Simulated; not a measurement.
## Run report: NbN, geometry relaxation

NbN (P-6m2, 2 atoms in the cell), computed with DFT PBEsol, scalar-relativistic, plane waves, PAW, no spin polarisation.

The structure was made by swapping elements on the sites of another compound; it need not be a known phase. It belongs to a series of runs on one base structure; here: Ta -> Nb on all its sites, cell and atoms relaxed. Figures and captions count atoms from 1; the log counts them from 0 in places.

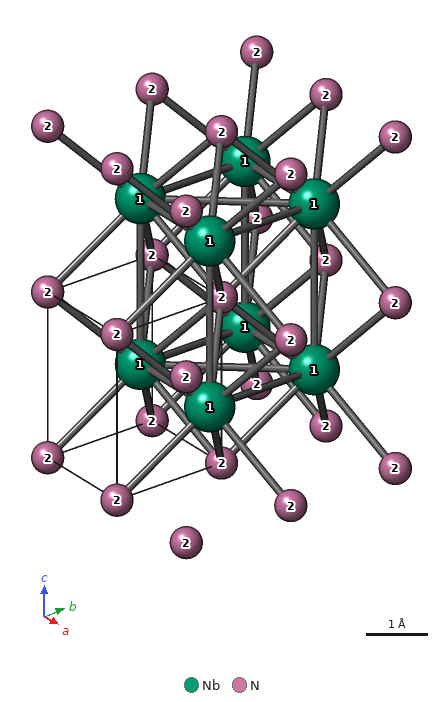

*The structure as given in the input (ball-and-stick view of the cell of the calculation, repeated 2 × 2 × 2, seen slightly off an axis; atoms are numbered from 1 in the order of the input). An atom can appear more than once, as a periodic image.*

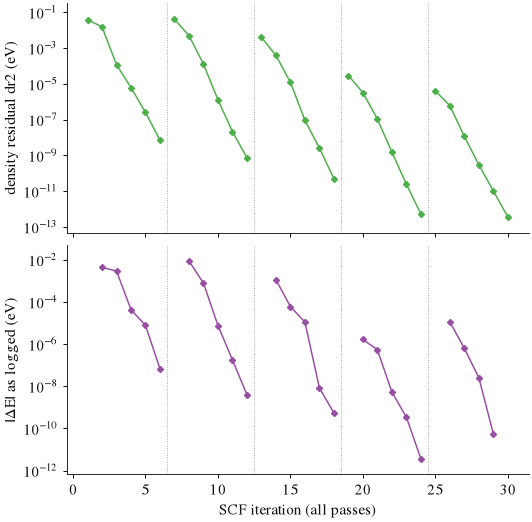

*Convergence of the self-consistent field: density residual dr2 and size of the energy change against the SCF iteration. The dotted lines part the SCF passes of the relaxation: geometry steps, rejected trials and re-solves on a re-selected basis.*

The 5 passes take 6 iterations each, 30 in all.

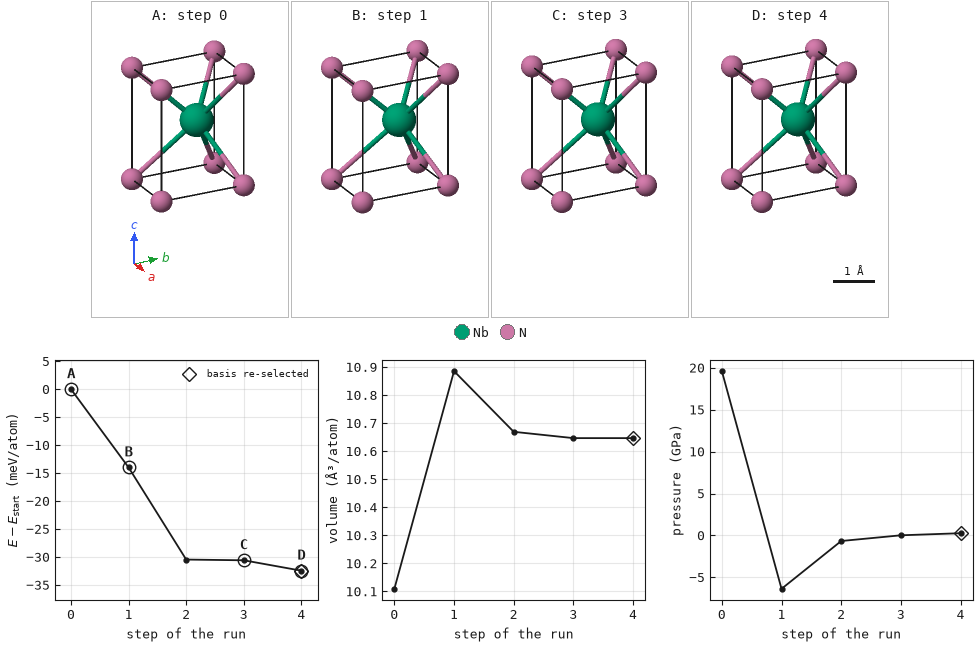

*Frames of the relaxation (ball-and-stick view of the cell of the calculation, seen slightly off an axis) above the curves, on which the letters mark them (the first geometry is step 0 here and step 1 in the log).*

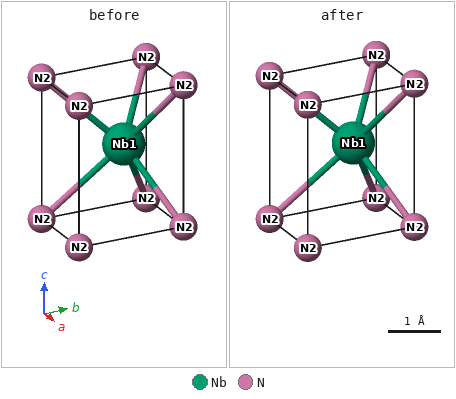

*Before (left) and after (right) the relaxation, at one scale (ball-and-stick view of the cell of the calculation, seen slightly off an axis).*

No atom moves by more than 0.005 Å relative to the cell. The drawn cell changes as follows: a = b 2.876 → 2.934 Å (+2.0 %), c 2.823 → 2.857 Å (+1.2 %); the volume changes by +5.3 %. Among the contacts that change: Nb1–Nb1 2.876 → 2.934 Å, Nb1–N2 2.179 → 2.216 Å. The space group stays P-6m2 (No. 187). After 3 geometry steps the energy has fallen by 30.6 meV per atom. All forces vanish by symmetry, so only the cell relaxes. Pressure: 19.60 GPa at the start and 0.26 GPa at the end. A last SCF at the same geometry on a re-selected plane-wave basis shifts the energy by −1.9 meV per atom. (Atoms are counted from 1 in the order of the input.)

The input that produced these results follows, with the program's output.

**Input**
```yaml
crystal:
  lattice:
    - [2.8756580232, 0.0, 0.0]
    - [-1.4378290116, 2.4903929007, 0.0]
    - [0.0, 0.0, 2.8232769862]
  atoms:
    - { symbol: Nb, position: [0.3333333333, 0.6666666667, 0.5] }
    - { symbol: "N", position: [0.0, 0.0, 0.0] }
basis:
  ecutwfc: 420
kpoints:
  mp_grid: { grid: [12, 12, 8] }
hamiltonian:
  xc: pbesol
scf:
  occupations: { method: gaussian, width: 0.1 }
output:
  forces: true
  stress: true
  eigenvalues: true
relax:
  adjacent_minimum: "off"
  f_tol: 0.05
  max_steps: 60
  cell: { stress_tol: 0.5 }
```

Run as:
```bash
dft run input.yaml --threads 1 --pin off --max-ram 2560MiB --backend cpu --events-out ev --progress --plain --runs-dir out
```

**Log**
```
Engine: dft, x86_64-unknown-linux-gnu
Pseudopotentials: kind: paw
Pseudopotential: Nb, paw, valence charge 13, recommended cutoff 420 eV (normal), Nb.paw
Pseudopotential: N, paw, valence charge 5, recommended cutoff 420 eV (normal), N.paw
Functional definition: PBEsol
  exchange = pbesol_x
  correlation = pbesol_c
Crystal: 2 atoms, lattice volume = 20.219 Å³
Basis set: ecut = 420 eV, 405 PW (Γ), exchange–correlation on 40×40×40 points (8 copies of the dense FFT grid, shifted against one another)
Bands: 13, of which v1, the nominal top of the filled ones, is band 9 counted from 1 (8 counted from 0)
Symmetry: 12 space group operations
Space group: P-6m2 (ITA 187), of the structure as read, at distance tolerance 2.7e-5 Å
k-points: 95 of 1152 (time reversal used)
Non-local potential: Nb, projectors of the file, l = 0: 3, l = 1: 2, l = 2: 2, l = 3: 1
Non-local potential: N, projectors of the file, l = 0: 2, l = 1: 2, l = 2: 1
PAW form: soft (Blöchl's): semilocal exchange-correlation on the pseudo side does not see the compensation charge
PAW frozen core: Nb, regenerated for the run's functional, and the local potential with it (the file was generated under x = pbe(κ = 0.804, μ = 0.2195149727645171), c = pbe(β = 0.06672455060314922))
PAW frozen core: N, regenerated for the run's functional, and the local potential with it (the file was generated under x = pbe(κ = 0.804, μ = 0.2195149727645171), c = pbe(β = 0.06672455060314922))
PAW one-centre angular grid: Nb, 590 points (default); XC on 64 Gauss nodes
PAW one-centre angular grid: N, 110 points (default); XC on 64 Gauss nodes
Initial density: superposition of atomic densities (neutral atoms: chi_scale 0, normalization atom), corrected by the library's trained network
Initial wavefunctions: pseudopotential atomic-orbital guess
Functional: x = pbesol(κ = 0.804, μ = 0.12345679012345678), c = pbesol(β = 0.046)
SCF iter   1: F=—  HF=-4876.524850 eV  |F-HF|=—  |Δ(HF+E_count)|=         —  Δρ=1.56e-2  dr2=3.79e-2  ethr=1.77e-3  ⟨swp⟩=5.0  Hψ=6131  notcnv=0
preconditioner: auto → none  [metal: Δε(μ)=0.050 eV  Ē_g=19.874 eV  σ=0.100 eV  W_gap=0.27  n_scr=8 (ndim 8)  ℏωp=33.0 eV  f_vac=0.000  D(μ)=0.31/eV (n_scr^D=0)  sad-step TF]
SCF iter   2: F=—  HF=-4876.520494 eV  |F-HF|=—  |Δ(HF+E_count)|=   4.36e-3  Δρ=9.20e-3  dr2=1.55e-2  ethr=2.10e-4  ⟨swp⟩=1.0  Hψ=1995  notcnv=0
SCF iter   3: F=—  HF=-4876.517566 eV  |F-HF|=—  |Δ(HF+E_count)|=   2.93e-3  Δρ=1.00e-3  dr2=1.17e-4  ethr=8.59e-5  ⟨swp⟩=2.1  Hψ=1580  notcnv=0
SCF iter   4: F=—  HF=-4876.517523 eV  |F-HF|=—  |Δ(HF+E_count)|=   4.29e-5  Δρ=2.13e-4  dr2=6.19e-6  ethr=6.49e-7  ⟨swp⟩=2.0  Hψ=2089  notcnv=0
SCF iter   5: F=—  HF=-4876.517531 eV  |F-HF|=—  |Δ(HF+E_count)|=   7.67e-6  Δρ=3.67e-5  dr2=2.55e-7  ethr=3.44e-8  ⟨swp⟩=2.9  Hψ=1991  notcnv=0
SCF iter   6: F=-4876.517531 eV  HF=-4876.517531 eV  |F-HF|=5.18e-9  |Δ(HF+E_count)|=   6.72e-8  Δρ=6.59e-6  dr2=7.05e-9  ethr=5.56e-10  ⟨swp⟩=5.3  Hψ=5416  notcnv=0
SCF 1 converged in 6 iterations: F = -4876.517531 eV  dr2 = 7.05e-9
  greatest PAW one-centre occupation: 0.998 electrons in one spin orbital (limit 2), on the Nb atom at site 0 (counted from 0), in its partial waves of l = 0
relax step   1: F+E_penalty+E_count = -4876.51753082 eV  Δ(F+E_penalty+E_count) = +0.000e0 eV  max|allowed force component| = 9.252e-17 eV/Å  Δτ_max = 0.0000 Å  P = +19.603 GPa  Ω = 20.219 Å³  (6 SCF iters, dr2 threshold 1.00e-7 eV, accepted)
Crystal: 2 atoms, lattice volume = 21.772 Å³
Initial density: handed on by an earlier stage of this run
Initial wavefunctions: those handed on with the density
iter 1 solved again at ethr=2.24e-4 eV; its pass at ethr=3.10e-3 eV (dr2=4.03e-2 eV) is discarded
SCF iter   1: F=—  HF=-4876.555023 eV  |F-HF|=—  |Δ(HF+E_count)|=         —  Δρ=1.41e-2  dr2=4.08e-2  ethr=2.24e-4  ⟨swp⟩=1.0  Hψ=8103  notcnv=0
preconditioner: auto → none  [metal: Δε(μ)=0.027 eV  Ē_g=9.970 eV  σ=0.100 eV  W_gap=0.15  n_scr=8 (ndim 8)  ℏωp=25.2 eV  f_vac=0.000  D(μ)=0.39/eV (n_scr^D=0)]
SCF iter   2: F=—  HF=-4876.546291 eV  |F-HF|=—  |Δ(HF+E_count)|=   8.73e-3  Δρ=4.74e-3  dr2=4.98e-3  ethr=2.24e-4  ⟨swp⟩=2.1  Hψ=1689  notcnv=0
SCF iter   3: F=—  HF=-4876.545504 eV  |F-HF|=—  |Δ(HF+E_count)|=   7.87e-4  Δρ=8.97e-4  dr2=1.28e-4  ethr=2.76e-5  ⟨swp⟩=2.3  Hψ=1588  notcnv=0
SCF iter   4: F=—  HF=-4876.545511 eV  |F-HF|=—  |Δ(HF+E_count)|=   7.61e-6  Δρ=1.08e-4  dr2=1.29e-6  ethr=7.13e-7  ⟨swp⟩=2.1  Hψ=1614  notcnv=0
iter 5 did not close the SCF: its close was put off for the readings that it lacked (scf_convergence_deferred on its scf_iter line)
SCF iter   5: F=-4876.545512 eV  HF=-4876.545512 eV  |F-HF|=1.18e-9  |Δ(HF+E_count)|=   1.76e-7  Δρ=1.60e-5  dr2=2.12e-8  ethr=7.19e-9  ⟨swp⟩=2.1  Hψ=1962  notcnv=0
SCF iter   6: F=-4876.545512 eV  HF=-4876.545512 eV  |F-HF|=3.44e-10  |Δ(HF+E_count)|=   3.97e-9  Δρ=4.18e-6  dr2=7.57e-10  ethr=1.18e-10  ⟨swp⟩=1.8  Hψ=3850  notcnv=0
SCF 2 converged in 6 iterations: F = -4876.545512 eV  dr2 = 7.57e-10
relax step   2: F+E_penalty+E_count = -4876.54551166 eV  Δ(F+E_penalty+E_count) = -2.798e-2 eV  max|allowed force component| = 5.551e-17 eV/Å  Δτ_max = 0.0000 Å  P = -6.374 GPa  Ω = 21.772 Å³  energy of the carried Pulay correction = -4.137e-3 eV  (6 SCF iters, dr2 threshold 2.00e-7 eV, accepted)
Crystal: 2 atoms, lattice volume = 21.339 Å³
iter 1 solved again at ethr=2.39e-5 eV; its pass at ethr=3.10e-3 eV (dr2=4.31e-3 eV) is discarded
SCF iter   1: F=—  HF=-4876.579621 eV  |F-HF|=—  |Δ(HF+E_count)|=         —  Δρ=4.57e-3  dr2=3.98e-3  ethr=2.39e-5  ⟨swp⟩=1.0  Hψ=8079  notcnv=0
preconditioner: auto → none  [metal: Δε(μ)=0.063 eV  Ē_g=19.489 eV  σ=0.100 eV  W_gap=0.34  n_scr=8 (ndim 8)  ℏωp=32.1 eV  f_vac=0.000  D(μ)=0.31/eV (n_scr^D=0)]
SCF iter   2: F=—  HF=-4876.578487 eV  |F-HF|=—  |Δ(HF+E_count)|=   1.13e-3  Δρ=1.59e-3  dr2=3.86e-4  ethr=2.21e-5  ⟨swp⟩=2.4  Hψ=1795  notcnv=0
SCF iter   3: F=—  HF=-4876.578427 eV  |F-HF|=—  |Δ(HF+E_count)|=   5.99e-5  Δρ=3.43e-4  dr2=1.22e-5  ethr=2.15e-6  ⟨swp⟩=2.5  Hψ=1653  notcnv=0
SCF iter   4: F=—  HF=-4876.578438 eV  |F-HF|=—  |Δ(HF+E_count)|=   1.11e-5  Δρ=2.90e-5  dr2=9.19e-8  ethr=6.76e-8  ⟨swp⟩=2.0  Hψ=1747  notcnv=0
iter 5 did not close the SCF: its close was put off for the readings that it lacked (scf_convergence_deferred on its scf_iter line)
SCF iter   5: F=-4876.578438 eV  HF=-4876.578438 eV  |F-HF|=1.18e-9  |Δ(HF+E_count)|=   8.28e-9  Δρ=4.96e-6  dr2=2.56e-9  ethr=5.11e-10  ⟨swp⟩=2.0  Hψ=2073  notcnv=0
SCF iter   6: F=-4876.578438 eV  HF=-4876.578438 eV  |F-HF|=5.46e-12  |Δ(HF+E_count)|=  5.40e-10  Δρ=1.06e-6  dr2=5.07e-11  ethr=1.42e-11  ⟨swp⟩=1.1  Hψ=3665  notcnv=0
the search or the solves at the SCF's close seem to have found levels that the self-consistency loop had missed (the run counts 1). By its estimate they hold under 1e-12 electrons; where the run keeps them, the occupations were computed again with them
SCF 3 converged in 6 iterations: F = -4876.578438 eV  dr2 = 5.07e-11
relax step   3: F+E_penalty+E_count = -4876.57843807 eV  Δ(F+E_penalty+E_count) = -3.293e-2 eV  max|allowed force component| = 3.701e-17 eV/Å  Δτ_max = 0.0000 Å  P = -0.668 GPa  Ω = 21.339 Å³  energy of the carried Pulay correction = -2.991e-3 eV  (6 SCF iters, dr2 threshold 2.00e-7 eV, accepted)
Crystal: 2 atoms, lattice volume = 21.294 Å³
iter 1 solved again at ethr=1.53e-7 eV; its pass at ethr=3.10e-3 eV (dr2=2.76e-5 eV) is discarded
SCF iter   1: F=—  HF=-4876.578697 eV  |F-HF|=—  |Δ(HF+E_count)|=         —  Δρ=3.91e-4  dr2=2.92e-5  ethr=1.53e-7  ⟨swp⟩=2.0  Hψ=7478  notcnv=0
preconditioner: auto → none  [metal: Δε(μ)=0.051 eV  Ē_g=19.499 eV  σ=0.100 eV  W_gap=0.28  n_scr=8 (ndim 8)  ℏωp=32.2 eV  f_vac=0.000  D(μ)=0.31/eV (n_scr^D=0)]
SCF iter   2: F=—  HF=-4876.578699 eV  |F-HF|=—  |Δ(HF+E_count)|=   1.65e-6  Δρ=1.30e-4  dr2=3.23e-6  ethr=1.53e-7  ⟨swp⟩=2.4  Hψ=1642  notcnv=0
iter 3 did not close the SCF: its close was put off for the readings that it lacked (scf_convergence_deferred on its scf_iter line)
SCF iter   3: F=-4876.578698 eV  HF=-4876.578698 eV  |F-HF|=4.43e-8  |Δ(HF+E_count)|=   5.40e-7  Δρ=2.77e-5  dr2=1.08e-7  ethr=1.80e-8  ⟨swp⟩=2.4  Hψ=1546  notcnv=0
iter 4 did not close the SCF: its close was put off for the readings that it lacked (scf_convergence_deferred on its scf_iter line)
SCF iter   4: F=-4876.578698 eV  HF=-4876.578698 eV  |F-HF|=7.99e-10  |Δ(HF+E_count)|=   5.32e-9  Δρ=3.27e-6  dr2=1.54e-9  ethr=6.01e-10  ⟨swp⟩=2.3  Hψ=1636  notcnv=0
iter 5 did not close the SCF: its close was put off for the readings that it lacked (scf_convergence_deferred on its scf_iter line)
SCF iter   5: F=-4876.578698 eV  HF=-4876.578698 eV  |F-HF|=1.82e-12  |Δ(HF+E_count)|=  3.43e-10  Δρ=5.48e-7  dr2=2.49e-11  ethr=8.56e-12  ⟨swp⟩=2.1  Hψ=2035  notcnv=0
SCF iter   6: F=-4876.578698 eV  HF=-4876.578698 eV  |F-HF|=9.09e-13  |Δ(HF+E_count)|=  3.64e-12  Δρ=9.97e-8  dr2=5.33e-13  ethr=1.00e-12  ⟨swp⟩=1.0  Hψ=2850  notcnv=0
SCF 4 converged in 6 iterations: F = -4876.578698 eV  dr2 = 5.33e-13
relax step   4: F+E_penalty+E_count = -4876.57869821 eV  Δ(F+E_penalty+E_count) = -2.601e-4 eV  max|allowed force component| = 9.252e-17 eV/Å  Δτ_max = 0.0000 Å  P = +0.013 GPa  Ω = 21.294 Å³  energy of the carried Pulay correction = -2.872e-3 eV  (6 SCF iters, dr2 threshold 2.00e-7 eV, accepted)
Initial wavefunctions: pseudopotential atomic-orbital guess (no wavefunctions were taken with the density)
iter 1 solved again at ethr=1.16e-7 eV; its pass at ethr=3.10e-3 eV (dr2=2.09e-5 eV) is discarded
SCF iter   1: F=—  HF=-4876.582404 eV  |F-HF|=—  |Δ(HF+E_count)|=         —  Δρ=3.30e-4  dr2=4.03e-6  ethr=1.16e-7  ⟨swp⟩=3.0  Hψ=9616  notcnv=0
preconditioner: auto → none  [metal: Δε(μ)=0.051 eV  Ē_g=19.498 eV  σ=0.100 eV  W_gap=0.27  n_scr=8 (ndim 8)  ℏωp=32.2 eV  f_vac=0.000  D(μ)=0.31/eV (n_scr^D=0)]
SCF iter   2: F=—  HF=-4876.582415 eV  |F-HF|=—  |Δ(HF+E_count)|=   1.13e-5  Δρ=1.53e-4  dr2=6.02e-7  ethr=2.24e-8  ⟨swp⟩=2.1  Hψ=1601  notcnv=0
SCF iter   3: F=—  HF=-4876.582416 eV  |F-HF|=—  |Δ(HF+E_count)|=   6.29e-7  Δρ=1.95e-5  dr2=1.15e-8  ethr=3.34e-9  ⟨swp⟩=2.0  Hψ=1634  notcnv=0
iter 4 did not close the SCF: its close was put off for the readings that it lacked (scf_convergence_deferred on its scf_iter line)
SCF iter   4: F=-4876.582416 eV  HF=-4876.582416 eV  |F-HF|=3.64e-11  |Δ(HF+E_count)|=   2.54e-8  Δρ=1.80e-6  dr2=3.04e-10  ethr=6.40e-11  ⟨swp⟩=2.1  Hψ=1733  notcnv=0
iter 5 did not close the SCF: its close was put off for the readings that it lacked (scf_convergence_deferred on its scf_iter line)
SCF iter   5: F=-4876.582416 eV  HF=-4876.582416 eV  |F-HF|=2.73e-12  |Δ(HF+E_count)|=  5.64e-11  Δρ=2.98e-7  dr2=1.04e-11  ethr=1.69e-12  ⟨swp⟩=2.3  Hψ=2050  notcnv=0
SCF iter   6: F=-4876.582416 eV  HF=-4876.582416 eV  |F-HF|=0.00e0  |Δ(HF+E_count)|=    0.00e0  Δρ=4.02e-8  dr2=3.66e-13  ethr=1.00e-12  ⟨swp⟩=1.3  Hψ=2916  notcnv=0
SCF 5 converged in 6 iterations: F = -4876.582416 eV  dr2 = 3.66e-13
relax step   5: F+E_penalty+E_count = -4876.58241604 eV  Δ(F+E_penalty+E_count) = -3.718e-3 eV  max|allowed force component| = 1.850e-17 eV/Å  Δτ_max = 0.0000 Å  P = +0.262 GPa  Ω = 21.294 Å³  stress off target by 3.08e-1 GPa  SCF on the basis re-selected at this cell (its energy is not comparable with the rows above)  (6 SCF iters)
basis re-selected at this cell: Δ(F+E_penalty+E_count) = -3.718e-3 eV, ΔP = +0.249 GPa vs the last step (what re-selecting the basis moved, of the pressure what is left beyond the Pulay correction that the steps carried, after the strain that the cell walked since its last selection, with what the two solves' SCF thresholds leave and, on support functions, any second-order correction that the steps lacked; it is no measure of the basis error at this ecutwfc). This SCF's stress stands 3.08e-1 GPa from its target on what of the cell is left free (relax.cell.stress_tol is 5.00e-1 GPa) and its largest allowed force component is 1.85e-17 eV/Å (relax.f_tol is 5.00e-2 eV/Å): within both
SCF converged after 6 iterations
Free energy (F): -4876.582416 eV
Harris-Foulkes:  -4876.582416 eV  (|F-HF|=0.00e0)
Internal energy: -4876.580858 eV  (E = F + TS)
E sigma→0 (E₀):  -4876.581637 eV
Entropy (-TS):   -0.001558 eV (-0.779 meV/atom)
Fermi energy:    19.317751 eV
--- Per-component energies (eV) ---
  E_band       = -15.499535
  E_kinetic    = 528.041171
  E_local      = -737.524483  (includes V_loc(G=0)·N_el)
  E_nonlocal   = 164.868932
  E_hartree    = 223.466739
  E_xc         = -235.784245
  E_vxc        = -290.917494  (∫ρ·V_xc dr)
  E_paw        = -3139.455814  (= ΣΔE_a)
  E_vpaw       = -126.901236  (= ΣTr[D̂ρ^β])
  E_aug_tail   = 0.000094  (compensation charges beyond the density's cutoff)
  E_ewald      = -1680.410060
  E_core_change = 0.216808  (= ΣΔE_core)
  E_smearing   = -0.001558  (= −TS)
  E_closure    = 0.000000  (closes the sum)
  Σ components = -4876.582416   (vs F -4876.582416, Δ=0.00e0)
--- Forces (eV/Å), atoms counted from 1 ---
  atom   1  Nb     0.00000000     0.00000000     0.00000000
  atom   2  N      0.00000000     0.00000000     0.00000000
  max |Σ_I F_I| component: 2.59e-16 eV/Å
--- Stress (GPa, compression-positive) ---
        0.307817       0.000000       0.000000
        0.000000       0.307817       0.000000
        0.000000       0.000000       0.171165
  P = ⅓ Tr σ = 0.2623 GPa (2.623 kbar)
--- Band table (eV; the first three rows and the last of 95) ---
  k-point 0: bands = ["-36.0299", "-11.7703", "-11.5415", "-11.5415", "2.6097", "15.0118", "15.0118", "15.4151", "16.9604", "22.6224", "22.6224", "22.8102", "22.8102"]
  k-point 1: bands = ["-36.0119", "-11.9623", "-11.5259", "-11.5259", "2.9166", "14.7469", "15.1343", "15.1343", "17.5496", "21.2023", "21.2023", "23.2596", "23.6906"]
  k-point 2: bands = ["-35.9682", "-12.4023", "-11.4880", "-11.4880", "3.6907", "13.3221", "15.4339", "15.4339", "19.0693", "19.8903", "19.8903", "23.5516", "23.5516"]
  k-point 94: bands = ["-35.7194", "-12.5639", "-12.2723", "-12.1741", "4.0754", "11.4238", "13.3265", "16.1241", "19.1119", "23.2329", "23.7679", "25.4098", "26.5351"]
--- Relaxed structure (4 steps of the walk, 4 accepted, 1 SCFs on fresh bases) ---
  F+E_penalty+E_count = -4876.58241604 eV   max|allowed force component| = 1.850e-17 eV/Å   (the final SCF, on the basis selected at the relaxed cell)
  cell:  # Å, volume = 21.2937 Å³
    - [2.9335706401318253, 0.0, 0.0]
    - [-1.4667853200659127, 2.540546698150338, 0.0]
    - [0.0, 0.0, 2.857110633301213]
  atoms:
    - { symbol: Nb, position: [0.33333333333333326, 0.6666666666666665, 0.5] }
    - { symbol: N, position: [0.0, -2.7755575615628914e-17, 0.0] }
```

**Trajectory as extended XYZ (Å, eV, eV/Å), 5 frames, from step=1 to step=5**
```
2
Lattice="2.8757 0.0000 0.0000 -1.4378 2.4904 0.0000 0.0000 0.0000 2.8233" Properties=species:S:1:pos:R:3:forces:R:3 step=1 energy=-4876.51753 pressure_GPa=19.60
Nb    0.0000    1.6603    1.4116    0.0000   0.0000   0.0000
N     0.0000    0.0000    0.0000    0.0000   0.0000   0.0000
2
Lattice="2.9843 0.0000 0.0000 -1.4922 2.5845 0.0000 0.0000 0.0000 2.8227" Properties=species:S:1:pos:R:3:forces:R:3 step=2 energy=-4876.54551 pressure_GPa=-6.37
Nb    0.0000    1.7230    1.4113    0.0000   0.0000   0.0000
N     0.0000    0.0000    0.0000    0.0000   0.0000   0.0000
2
Lattice="2.9371 0.0000 0.0000 -1.4686 2.5436 0.0000 0.0000 0.0000 2.8562" Properties=species:S:1:pos:R:3:forces:R:3 step=3 energy=-4876.57844 pressure_GPa=-0.67
Nb    0.0000    1.6958    1.4281    0.0000   0.0000   0.0000
N     0.0000    0.0000    0.0000    0.0000   0.0000   0.0000
2
Lattice="2.9336 0.0000 0.0000 -1.4668 2.5405 0.0000 0.0000 0.0000 2.8571" Properties=species:S:1:pos:R:3:forces:R:3 step=4 energy=-4876.57870 pressure_GPa=0.01
Nb    0.0000    1.6937    1.4286    0.0000   0.0000   0.0000
N     0.0000    0.0000    0.0000    0.0000   0.0000   0.0000
2
Lattice="2.9336 0.0000 0.0000 -1.4668 2.5405 0.0000 0.0000 0.0000 2.8571" Properties=species:S:1:pos:R:3:forces:R:3 step=5 energy=-4876.58242 pressure_GPa=0.26
Nb    0.0000    1.6937    1.4286    0.0000   0.0000   0.0000
N     0.0000    0.0000    0.0000    0.0000   0.0000   0.0000
```

**Summary**

```csv
quantity,value
outcome,converged
space group (tolerance 0.01 Å),P-6m2 (187)
electrons treated,18
free energy,−4876.5824 eV
Fermi energy,19.318 eV
gap on the k-point mesh,none (metallic)
pressure,0.26 GPa
final volume,21.29 Å³
largest force (length of the vector) at the end,under 0.001 eV/Å
final cell,"a = 2.934 Å, b = 2.934 Å, c = 2.857 Å, α = 90.00°, β = 90.00°, γ = 120.00°"
hardware,"1 thread of Intel Xeon @ 2.70GHz, 189 GiB of memory available, shared host"
wall time,12 s
peak memory,0.38 GiB
```
